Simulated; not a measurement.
# SnS2 (P6_3mc): comparison of functionals at one structure, by script

Aim: a comparison of functionals at one structure, for SnS2 (P6_3mc), run from a script.

Computed with an electronic-structure code through its Python package. The levels of theory stand in the script.

## 1. Starting point

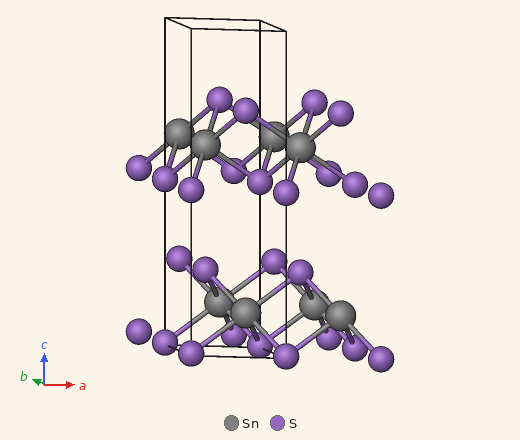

The structure that the script starts from, seen slightly off an axis (tin grey, sulfur purple). 2×2×1 cells are drawn. Atoms on cell faces are repeated.

No structure file is read: the coordinates are typed or built in the script.

## 2. The code

Contents of sns2_xc.py:

```python
'''Functional comparison for SnS2 (totals differ with the potentials too).'''

import csv

import dft

xtal = (
    dft.Lattice.of((3.675847, 0.0, 0.0), (-1.837923, 3.183377, 0.0), (0.0, 0.0, 12.338949))
    .atom('Sn', (1 / 3, 2 / 3, 0.62501))
    .atom('Sn', (2 / 3, 1 / 3, 0.12501))
    .atom('S', (2 / 3, 1 / 3, 0.743404))
    .atom('S', (1 / 3, 2 / 3, 0.243404))
    .atom('S', (0.0, 0.0, 0.006588))
    .atom('S', (0.0, 0.0, 0.506588))
)

job = xtal.calculation()
job = job.pseudopotentials('paw')
job = job.kpoints(6, 6, 2)
job = job.occupations('Fixed')
job = job.stress()

rows = []
for value in ['lda', 'pbesol', 'blyp']:
    data = job.functional(value).run().report
    rows.append((value, data['free_energy_ev'] / len(data['lattice']['sites']), data['n_iterations'], sum(data['stress_gpa'][i][i] for i in range(3)) / 3, data['n_kpoints']))

with open('xc.csv', 'w', newline='') as handle:
    writer = csv.writer(handle)
    writer.writerow(['functional', 'F/atom (eV)', 'iterations', 'P (GPa)', 'k-points'])
    writer.writerows([round(v, 5) if isinstance(v, float) else v for v in row] for row in rows)
print(open('xc.csv').read())
```

## 3. What the engine is handed

The engine receives this input (first run):

```yaml
crystal:
  lattice:
    - [3.675847, 0.0, 0.0]
    - [-1.837923, 3.183377, 0.0]
    - [0.0, 0.0, 12.338949]
  atoms:
    - { symbol: Sn, position: [0.3333333333333333, 0.6666666666666666, 0.62501] }
    - { symbol: Sn, position: [0.6666666666666666, 0.3333333333333333, 0.12501] }
    - { symbol: S, position: [0.6666666666666666, 0.3333333333333333, 0.743404] }
    - { symbol: S, position: [0.3333333333333333, 0.6666666666666666, 0.243404] }
    - { symbol: S, position: [0.0, 0.0, 0.006588] }
    - { symbol: S, position: [0.0, 0.0, 0.506588] }
kpoints:
  mp_grid:
    grid: [6, 6, 2]
hamiltonian:
  xc: lda
  pseudopotentials:
    kind: paw
scf:
  occupations:
    method: fixed
output:
  stress: true
```

## 4. Launch

Run with:

```
python sns2_xc.py
```

The log of the run:

```text
DeckWarning: basis.ecutwfc = 420 eV, auto-derived from the records' recommended cutoffs: set by Sn (normal level)
functional,F/atom (eV),iterations,P (GPa),k-points
lda,-2539.9168,7,-2.22799,14
pbesol,-2573.6073,6,-0.54062,14
blyp,-2618.21389,7,6.18994,14
```

(Warnings from the package without file and line.)

Wall time 15 s (1 thread of Arm Neoverse V1, shared host); peak memory 0.41 GiB.

## 5. What changed from run to run

The engine's inputs for the other runs:

Run 2, against run 1:

```diff
@@ -17 +17 @@
-  xc: lda
+  xc: pbesol
```

Run 3, against run 1:

```diff
@@ -17 +17 @@
-  xc: lda
+  xc: blyp
```

## 6. Run by run

From the records of these 3 runs:

```csv
run,functional,energy (eV/atom),pressure (GPa),gap on the mesh (eV),SCF cycles,CPU time (s)
1,lda,-2539.9168,-2.23,1.23,7,4.9
2,pbesol,-2573.6073,-0.54,1.34,6,4.5
3,blyp,-2618.2139,6.19,1.39,7,5
```

Totals under unlike functionals or potentials can't be compared directly.

## 7. Summary of results

| quantity | value |
| --- | --- |
| runs compared | 3 |
| pressure at this cell | -2.2 (lda) to 6.2 GPa (blyp) |
| gap on the mesh | 1.23 (lda) to 1.39 eV (blyp) |

What this shows: From lowest to highest: LDA (-2.2 GPa), PBEsol (-0.5 GPa) and BLYP (6.2 GPa). At a fixed cell a lower pressure usually means a smaller equilibrium volume, so LDA prefers the smallest cell and BLYP the largest. Gaps by band count in the reports: LDA 1.23 eV, PBEsol 1.34 eV and BLYP 1.39 eV. Reading the output:
- Pressure is positive in compression.
- This cell is a computed structure, which may not be the phase found in nature.
- Total energies of different functionals can't be compared; pressures, moments and gaps at this one structure can.
